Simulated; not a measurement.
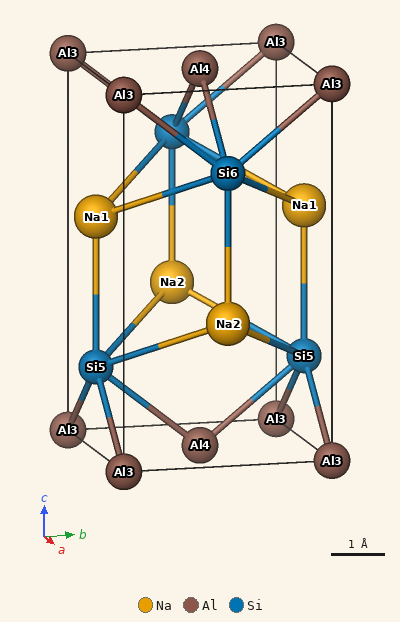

**Figure 1.** The structure (ball-and-stick view of the cell of the calculation, seen slightly off an axis; atoms are numbered from 1 in the order of the input).

**NaAlSi: one change and its effect**

System: NaAlSi (6 atoms in the cell).
Method of run 1: DFT, PBE, all-electron PAW with datasets made for the crystal, scalar-relativistic, no spin polarisation.

The structure derives from an entry of the Crystallography Open Database. Text and figures count atoms from 1; the logs count them from 0 in places.

## The input, run 1
```yaml
crystal:
  lattice:
    - [4.135, 0.0, 0.0]
    - [0.0, 4.135, 0.0]
    - [0.0, 0.0, 7.379]
  atoms:
    - { symbol: Na, position: [0.5, 0.0, 0.622] }
    - { symbol: Na, position: [0.0, 0.5, 0.378] }
    - { symbol: Al, position: [0.0, 0.0, 0.0] }
    - { symbol: Al, position: [0.5, 0.5, 0.0] }
    - { symbol: Si, position: [0.5, 0.0, 0.223] }
    - { symbol: Si, position: [0.0, 0.5, 0.777] }
kpoints:
  mp_grid: { grid: [8, 8, 5] }
  band_path:
    path:
      - [0.0, 0.0, 0.0]
      - [0.0, 0.5, 0.0]
      - [0.5, 0.5, 0.0]
      - [0.0, 0.0, 0.0]
      - [0.0, 0.0, 0.5]
      - [0.0, 0.5, 0.5]
      - [0.5, 0.5, 0.5]
      - [0.0, 0.0, 0.5]
      - [0.0, 0.5, 0.0]
    npoints: 8
scf:
  occupations: { method: fermi_dirac, width: 0.03 }
hamiltonian:
  xc: pbe
  pseudopotentials: { kind: all_electron, datasets: crystal }
output:
  forces: true
  stress: true
  eigenvalues: true
  efg: { contact_densities: true }
```

Launched with:
```bash
dft run input.yaml --threads 2 --pin off --max-ram 6144MiB --backend cpu --events-out ev --progress --plain --runs-dir out
```

Hardware: 2 threads of Arm Neoverse V2, 24 GiB of memory available, shared host.

## Output, shortened to warnings, some set-up lines, iterations and results (run 1)
```
Basis set: ecut = 160 eV, 587 PW (Γ), exchange–correlation on 36×36×64 points (8 copies of the dense FFT grid, shifted against one another)
Symmetry: 16 space group operations
k-points: 45 of 320
Initial density: superposition of atomic densities (neutral atoms: chi_scale 0, normalization atom)
[...]
SCF iter   1: F=—  HF=-37840.825791 eV  |F-HF|=—  |Δ(HF+E_count)|=         —  Δρ=2.81e-2  dr2=2.50e0  ethr=7.01e-3  ⟨swp⟩=3.3  Hψ=5520  notcnv=0
SCF iter   2: F=—  HF=-37840.322719 eV  |F-HF|=—  |Δ(HF+E_count)|=   5.03e-1  Δρ=1.59e-2  dr2=7.42e-1  ethr=7.01e-3  ⟨swp⟩=3.1  Hψ=2125  notcnv=0  defer=1
SCF iter   3: F=—  HF=-37840.191840 eV  |F-HF|=—  |Δ(HF+E_count)|=   1.31e-1  Δρ=4.23e-3  dr2=3.29e-2  ethr=1.03e-4  ⟨swp⟩=2.4  Hψ=6769  notcnv=0  defer=17
SCF iter   4: F=—  HF=-37840.188839 eV  |F-HF|=—  |Δ(HF+E_count)|=   3.00e-3  Δρ=2.31e-3  dr2=1.21e-2  ethr=1.03e-4  ⟨swp⟩=2.3  Hψ=1837  notcnv=0  defer=15
SCF iter   5: F=—  HF=-37840.189100 eV  |F-HF|=—  |Δ(HF+E_count)|=   2.61e-4  Δρ=5.53e-4  dr2=8.21e-4  ethr=3.77e-5  ⟨swp⟩=3.1  Hψ=2500  notcnv=0  defer=6
SCF iter   6: F=—  HF=-37840.188786 eV  |F-HF|=—  |Δ(HF+E_count)|=   3.14e-4  Δρ=2.78e-4  dr2=1.41e-4  ethr=2.57e-6  ⟨swp⟩=4.1  Hψ=2472  notcnv=0
SCF iter   7: F=—  HF=-37840.188841 eV  |F-HF|=—  |Δ(HF+E_count)|=   5.50e-5  Δρ=8.17e-5  dr2=1.48e-5  ethr=4.41e-7  ⟨swp⟩=3.1  Hψ=2350  notcnv=0
SCF iter   8: F=—  HF=-37840.188871 eV  |F-HF|=—  |Δ(HF+E_count)|=   2.92e-5  Δρ=7.78e-5  dr2=6.59e-6  ethr=4.64e-8  ⟨swp⟩=3.1  Hψ=2330  notcnv=0  defer=1
SCF iter   9: F=—  HF=-37840.188845 eV  |F-HF|=—  |Δ(HF+E_count)|=   2.59e-5  Δρ=1.85e-5  dr2=8.57e-7  ethr=2.06e-8  ⟨swp⟩=3.1  Hψ=2239  notcnv=0  defer=1
SCF iter  10: F=-37840.188901 eV  HF=-37840.188901 eV  |F-HF|=2.20e-8  |Δ(HF+E_count)|=   5.58e-5  Δρ=5.14e-6  dr2=7.64e-8  ethr=2.68e-9  ⟨swp⟩=3.8  Hψ=2124  notcnv=0  defer=1
SCF 1 converged in 10 iterations: F = -37840.188894 eV  dr2 = 7.64e-8
  Residual-converged pass: ⟨swp⟩=4.1  Hψ=2942  notcnv=0  max |occ|·‖R‖ = 6.6e-6 eV (tolerance 6.7e-6 eV)  dr2=7.09e-8  dr2_onsite=1.84e-8  max |Δocc| = 1.4e-8
NSCF: frozen V_eff on 65 k-points
SCF converged after 10 iterations
Free energy (F): -37840.188894 eV
Harris-Foulkes:  -37840.188894 eV  (|F-HF|=2.20e-8)
Internal energy: -37840.181433 eV  (E = F + TS)
E sigma→0 (E₀):  -37840.185164 eV
Entropy (-TS):   -0.007461 eV (-1.244 meV/atom)
Past the cutoff: the bands carry plane waves up to 1.75 times it, of which those up to 1.5 times it add -0.000257 eV an atom, each by itself; the spheres take 0.000259 eV an atom off the energy for waves past 1.75 times it
By the cutoff:   a pressure is off by up to 0.006 GPa (1.2 times the spheres' own share and the shells' term, over an atom's volume, and 0.004 GPa: a bound that held against runs at twice the plane waves)
Past the cutoffs: a stress includes 0.0011 GPa for waves and charges beyond them, in addition to the slope of what the spheres take
In the spheres:  the bands' charges fall short by 6.2e-6 e at most (sound up to 1e-3)
Fermi energy:    6.310429 eV
--- Per-component energies (eV) ---
  E_band       = -372.784915
  E_kinetic    = 161.535724
  E_local      = -1553.210249  (includes V_loc(G=0)·N_el)
  E_nonlocal   = -844.166943
  E_hartree    = 744.800756
  E_xc         = -141.003017
  E_vxc        = -179.097115  (∫ρ·V_xc dr)
  E_paw        = -38623.153549  (= ΣΔE_a)
  E_vpaw       = -3291.563559  (= ΣTr[D̂ρ^β])
  E_ewald      = -1429.094550
  E_smearing   = -0.007461  (= −TS)
  E_closure    = 3844.110395  (closes the sum)
  Σ components = -37840.188894   (vs F -37840.188894, Δ=0.00e0)
  The terms above E_closure are by the made datasets' own strengths, without shells solved beside the bands.
--- Forces (eV/Å), atoms counted from 1 ---
  atom   1  Na     0.00000000     0.00000000     0.34471873
  atom   2  Na     0.00000000     0.00000000    -0.34471873
  atom   3  Al     0.00000000     0.00000000    -0.00000000
  atom   4  Al     0.00000000     0.00000000    -0.00000000
  atom   5  Si     0.00000000     0.00000000    -0.99641420
  atom   6  Si     0.00000000     0.00000000     0.99641420
  max |Σ_I F_I| component: 1.11e-16 eV/Å
--- Stress (GPa, compression-positive) ---
       -0.962732       0.000000       0.000000
        0.000000      -0.962732       0.000000
        0.000000       0.000000      -2.537737
  P = ⅓ Tr σ = -1.4877 GPa (-14.877 kbar)
--- PAW observables at the nuclei: V_zz in 10²¹ V/m², potentials from the cell's mean, atoms counted from 1 ---
  atom   1  Na V_zz =    -0.557173   η = 0.0000   by run symmetry: allowed
            electrostatic potential = -976.520177 V   contact ρ = 5908.183904 e/Å³
[...]
```

The input of run 2 differs as follows (lines with − go, lines with + come):
```diff
+  dispersion: d3bj
```

How does run 2 compare with run 1?

The total energies belong to different models, so their difference says nothing on which is more stable or more accurate. The pressure goes from −1.49 to −3.59 GPa. The dispersion correction adds attraction between all atoms, which pulls the cell inwards and lowers the pressure. The number of SCF iterations is the same.

## Output, shortened to warnings, some set-up lines, iterations and results (run 2)
```
Basis set: ecut = 160 eV, 587 PW (Γ), exchange–correlation on 36×36×64 points (8 copies of the dense FFT grid, shifted against one another)
Symmetry: 16 space group operations
k-points: 45 of 320
Initial density: superposition of atomic densities (neutral atoms: chi_scale 0, normalization atom)
[...]
SCF iter   1: F=—  HF=-37842.444154 eV  |F-HF|=—  |Δ(HF+E_count)|=         —  Δρ=2.81e-2  dr2=2.50e0  ethr=7.01e-3  ⟨swp⟩=3.3  Hψ=5520  notcnv=0
SCF iter   2: F=—  HF=-37841.941082 eV  |F-HF|=—  |Δ(HF+E_count)|=   5.03e-1  Δρ=1.59e-2  dr2=7.42e-1  ethr=7.01e-3  ⟨swp⟩=3.1  Hψ=2125  notcnv=0  defer=1
SCF iter   3: F=—  HF=-37841.810203 eV  |F-HF|=—  |Δ(HF+E_count)|=   1.31e-1  Δρ=4.23e-3  dr2=3.29e-2  ethr=1.03e-4  ⟨swp⟩=2.4  Hψ=6769  notcnv=0  defer=17
SCF iter   4: F=—  HF=-37841.807202 eV  |F-HF|=—  |Δ(HF+E_count)|=   3.00e-3  Δρ=2.31e-3  dr2=1.21e-2  ethr=1.03e-4  ⟨swp⟩=2.3  Hψ=1837  notcnv=0  defer=15
SCF iter   5: F=—  HF=-37841.807463 eV  |F-HF|=—  |Δ(HF+E_count)|=   2.61e-4  Δρ=5.53e-4  dr2=8.21e-4  ethr=3.77e-5  ⟨swp⟩=3.1  Hψ=2500  notcnv=0  defer=6
SCF iter   6: F=—  HF=-37841.807150 eV  |F-HF|=—  |Δ(HF+E_count)|=   3.14e-4  Δρ=2.78e-4  dr2=1.41e-4  ethr=2.57e-6  ⟨swp⟩=4.1  Hψ=2472  notcnv=0
SCF iter   7: F=—  HF=-37841.807205 eV  |F-HF|=—  |Δ(HF+E_count)|=   5.50e-5  Δρ=8.17e-5  dr2=1.48e-5  ethr=4.41e-7  ⟨swp⟩=3.1  Hψ=2350  notcnv=0
SCF iter   8: F=—  HF=-37841.807234 eV  |F-HF|=—  |Δ(HF+E_count)|=   2.92e-5  Δρ=7.78e-5  dr2=6.59e-6  ethr=4.64e-8  ⟨swp⟩=3.1  Hψ=2330  notcnv=0  defer=1
SCF iter   9: F=—  HF=-37841.807208 eV  |F-HF|=—  |Δ(HF+E_count)|=   2.59e-5  Δρ=1.85e-5  dr2=8.57e-7  ethr=2.06e-8  ⟨swp⟩=3.1  Hψ=2239  notcnv=0  defer=1
SCF iter  10: F=-37841.807264 eV  HF=-37841.807264 eV  |F-HF|=2.20e-8  |Δ(HF+E_count)|=   5.58e-5  Δρ=5.14e-6  dr2=7.64e-8  ethr=2.68e-9  ⟨swp⟩=3.8  Hψ=2124  notcnv=0  defer=1
SCF 1 converged in 10 iterations: F = -37841.807257 eV  dr2 = 7.64e-8
  Residual-converged pass: ⟨swp⟩=4.1  Hψ=2942  notcnv=0  max |occ|·‖R‖ = 6.6e-6 eV (tolerance 6.7e-6 eV)  dr2=7.09e-8  dr2_onsite=1.84e-8  max |Δocc| = 1.4e-8
NSCF: frozen V_eff on 65 k-points
SCF converged after 10 iterations
Free energy (F): -37841.807257 eV
Harris-Foulkes:  -37841.807257 eV  (|F-HF|=2.20e-8)
Internal energy: -37841.799796 eV  (E = F + TS)
E sigma→0 (E₀):  -37841.803527 eV
Entropy (-TS):   -0.007461 eV (-1.244 meV/atom)
Past the cutoff: the bands carry plane waves up to 1.75 times it, of which those up to 1.5 times it add -0.000257 eV an atom, each by itself; the spheres take 0.000259 eV an atom off the energy for waves past 1.75 times it
By the cutoff:   a pressure is off by up to 0.006 GPa (1.2 times the spheres' own share and the shells' term, over an atom's volume, and 0.004 GPa: a bound that held against runs at twice the plane waves)
Past the cutoffs: a stress includes 0.0011 GPa for waves and charges beyond them, in addition to the slope of what the spheres take
In the spheres:  the bands' charges fall short by 6.2e-6 e at most (sound up to 1e-3)
Fermi energy:    6.310429 eV
--- Per-component energies (eV) ---
  E_band       = -372.784915
  E_kinetic    = 161.535724
  E_local      = -1553.210249  (includes V_loc(G=0)·N_el)
  E_nonlocal   = -844.166943
  E_hartree    = 744.800756
  E_xc         = -141.003017
  E_vxc        = -179.097115  (∫ρ·V_xc dr)
  E_paw        = -38623.153549  (= ΣΔE_a)
  E_vpaw       = -3291.563559  (= ΣTr[D̂ρ^β])
  E_ewald      = -1429.094550
  E_disp       = -1.618363  (pairwise vdW)
  E_smearing   = -0.007461  (= −TS)
  E_closure    = 3844.110395  (closes the sum)
  Σ components = -37841.807257   (vs F -37841.807257, Δ=0.00e0)
  The terms above E_closure are by the made datasets' own strengths, without shells solved beside the bands.
--- Forces (eV/Å), atoms counted from 1 ---
  atom   1  Na     0.00000000     0.00000000     0.34600404
  atom   2  Na     0.00000000     0.00000000    -0.34600404
  atom   3  Al     0.00000000     0.00000000    -0.00000000
  atom   4  Al     0.00000000     0.00000000     0.00000000
  atom   5  Si     0.00000000     0.00000000    -1.01579201
  atom   6  Si     0.00000000     0.00000000     1.01579201
  max |Σ_I F_I| component: 0.00e0 eV/Å
--- Stress (GPa, compression-positive) ---
       -3.086862       0.000000       0.000000
        0.000000      -3.086862       0.000000
        0.000000       0.000000      -4.593792
  P = ⅓ Tr σ = -3.5892 GPa (-35.892 kbar)
--- PAW observables at the nuclei: V_zz in 10²¹ V/m², potentials from the cell's mean, atoms counted from 1 ---
  atom   1  Na V_zz =    -0.557173   η = 0.0000   by run symmetry: allowed
[...]
```

## The two runs side by side

| quantity | run 1 | run 2 |
| --- | --- | --- |
| outcome | converged | converged |
| free energy per atom (eV) | −6306.6981 | −6306.9679 |
| energy per atom, smearing taken to zero (eV) | −6306.6975 | −6306.9673 |
| pressure (GPa) | −1.49 | −3.59 |
| largest force (eV/Å) | 0.996 | 1.016 |
| SCF iterations | 10 | 10 |
| irreducible k-points | 45 | 45 |
| plane waves at Γ | 587 | 587 |
| wall time (shared host) | 12 s | 12 s |
